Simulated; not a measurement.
The input:

```yaml
crystal:
  lattice:
    - [0.0, 3.0, 3.0]
    - [3.0, 0.0, 3.0]
    - [3.0, 3.0, 0.0]
  atoms:
    - { symbol: Au, position: [0.0, 0.0, 0.0] }
    - { symbol: Al, position: [0.75, 0.75, 0.75] }
    - { symbol: Al, position: [0.25, 0.25, 0.25] }
hamiltonian:
  xc: pbesol
  pseudopotentials: { kind: paw_fr }
magnetization:
  noncollinear: true
  spin_orbit: true
kpoints:
  mp_grid: { grid: [8, 8, 8] }
  band_path:
    path:
      - [[0.0, 0.0, 0.0], [0.5, 0.0, 0.5], [0.5, 0.25, 0.75], [0.375, 0.375, 0.75], [0.0, 0.0, 0.0], [0.5, 0.5, 0.5], [0.625, 0.25, 0.625], [0.5, 0.25, 0.75], [0.5, 0.5, 0.5], [0.375, 0.375, 0.75]]
      - [[0.625, 0.25, 0.625], [0.5, 0.0, 0.5]]
    npoints: 14
scf:
  occupations: { method: fermi_dirac, width: 0.05 }
  n_extra_bands: 7
output:
  forces: true
  stress: true
  eigenvalues: true
  fatbands: true
```

System: fluorite-type AuAl₂, space group Fm-3m, 3 atoms in the primitive cell.

Computed with an electronic-structure code: PBEsol, built-in PAW, spin-orbit coupling, no magnetisation, 8×8×8 k mesh, 420 eV cutoff, Fermi-Dirac smearing of 0.05 eV.

What will the band structure look like? The path is Γ–X–W–K–Γ–L–U–W–L–K|U–X.

A metal: 6 spinor bands cross the Fermi level along this path (the two partners of a degenerate pair count as two). Bands cross the Fermi level on Γ–X, K–Γ, Γ–L, L–U, W–L and L–K, and not on X–W, W–K, U–W and U–X. At X the nearest levels lie 2.00 eV below and 1.27 eV above the Fermi level.

The PAW data sets were made with another functional.

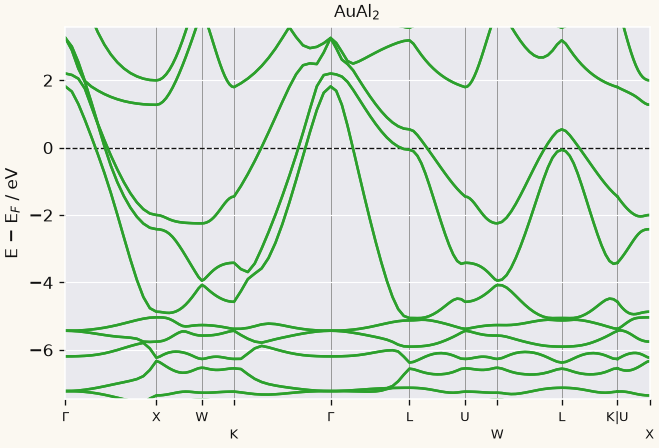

Band structure. Energies are counted from the Fermi level.

Timing: the PBEsol band structure with spin-orbit coupling behind this (3 atoms in its input) took 26 s of wall time on 2 threads of Arm Neoverse V1, with a peak memory of 0.5 GiB. Launch command: `dft run input.yaml --threads 2 --pin off --max-ram 5632MiB --backend cpu --events-out ev --progress --plain --runs-dir out`. The host was shared with other jobs. The program was a development build.
